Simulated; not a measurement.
Consider ZnSe.

The calculation's input:

```
crystal:
  lattice:
    - [3.9656219538, 0.0, 0.0]
    - [-1.9828109769, 3.4343293538, 0.0]
    - [0.0, 0.0, 6.5099521443]
  atoms:
    - { symbol: Zn, position: [0.3333333333, 0.6666666667, 0.0053269725] }
    - { symbol: Zn, position: [0.6666666667, 0.3333333333, 0.5053269725] }
    - { symbol: Se, position: [0.3333333333, 0.6666666667, 0.3796730275] }
    - { symbol: Se, position: [0.6666666667, 0.3333333333, 0.8796730275] }
basis:
  ecutwfc: 420
kpoints:
  mp_grid: { grid: [9, 9, 4] }
hamiltonian:
  xc: pbe
scf:
  occupations: { method: gaussian, width: 0.02 }
output:
  forces: true
  stress: true
  eigenvalues: true
  write_density: true
  write_potential: true
  elf: true
  volumetric_format: npy
relax:
  adjacent_minimum: "off"
  f_tol: 0.01
  max_steps: 30
  cell: { stress_tol: 0.1, fix: [volume] }
```

Run with:

```sh
dft run input.yaml --threads 1 --pin off --max-ram 2560MiB --backend cpu --events-out ev --progress --plain --runs-dir out
```

Below, planes, directions and counts refer to the conventional cell (a = 3.96 Å, b = 3.96 Å, c = 6.52 Å, α = 90.00°, β = 90.00°, γ = 120.00°).

The fields are those of the relaxed geometry.

Space group P6₃mc; changed on purpose from its base cell (volume × 0.94, shape and atoms relaxed); computed pressure about 4 GPa in this cell.

Computed with DFT PBE, scalar-relativistic, plane waves, PAW.

Q: What will maps of the valence pseudo-density and electron localisation function show?

A: Zn–Se (2.44 Å): ρ at the midpoint is about 0.47 e/Å³; the ELF is about 0.60 at the midpoint.

Q: Does the calculation make it a metal, or give it a gap?

A: It is gapped, with a Kohn–Sham gap of 1.4 eV at the computed k-points, an upper bound to the gap of this method.

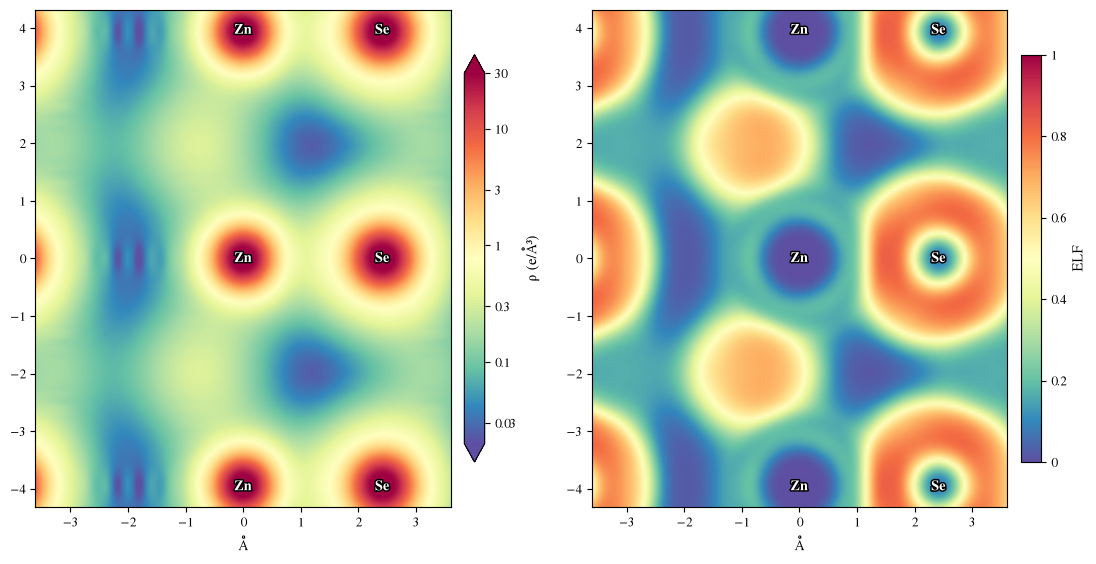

Computed valence pseudo-density and electron localisation function on the (11̄0) plane of the conventional cell, in this order. 

Core electrons are frozen (PAW), and the valence fields are smoothed inside the atomic spheres.

Time and hardware: the PBE fixed-volume relaxation behind this (4 atoms in its input) took 30 s on one thread of Intel Xeon Platinum 8259CL (Skylake/Cascade Lake). The host was shared with other jobs. The program was a development build.
